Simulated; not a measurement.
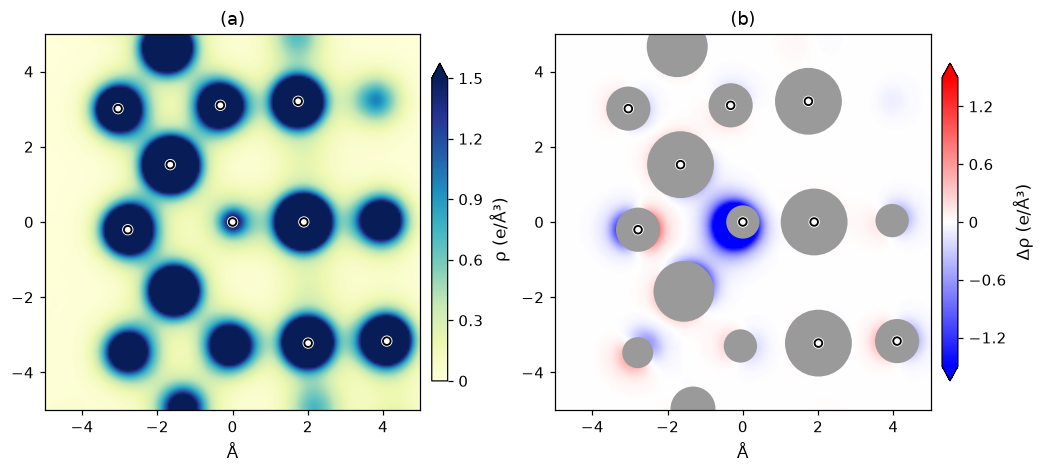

A point defect in SnO2, in a 36-site supercell (relaxed): (a) valence pseudo-density and (b) its difference from the perfect crystal, on a plane through the defect site (centre) and two of its neighbours; periodic copies of the defect may show near the edges. Circles mark nuclei; grey discs cover the cores in (b).

Host space group I4/m; k mesh 2×2×1, Gaussian smearing of 0.05 eV; spin-polarised. The host cell comes from a database of computed structures, not from a measurement. Periodic copies of the defect are only 7.8 Å apart, so its states may overlap. The defect started at one place with small seeded moments; other sites and spin states weren't tried.

Method: DFT PBE, scalar-relativistic, plane waves, PAW.

Which defect is it: interstitial H, H on an oxygen site or an oxygen vacancy?

Answer. H on an oxygen site: the site holds an atom whose density differs from that of its host twins. Counted by group (filled d shells left out), the cell holds 5 valence electrons fewer than the perfect one, and no moment. The electron count is odd, yet no moment remains: both spins share partly filled bands (by smearing, or filled at some k-points only), which isn't shown to be the ground state.

Cost: 3 timed runs behind this (inputs of 36 atoms) needed 16 s to 4.5 min of wall time each, on 4 threads of Arm Neoverse N1. Launch command: `dft run input.yaml --threads 4 --pin off --max-ram 10240MiB --backend cpu --events-out ev --progress --plain --runs-dir out`. The machines were shared with other jobs. The program was a development build.
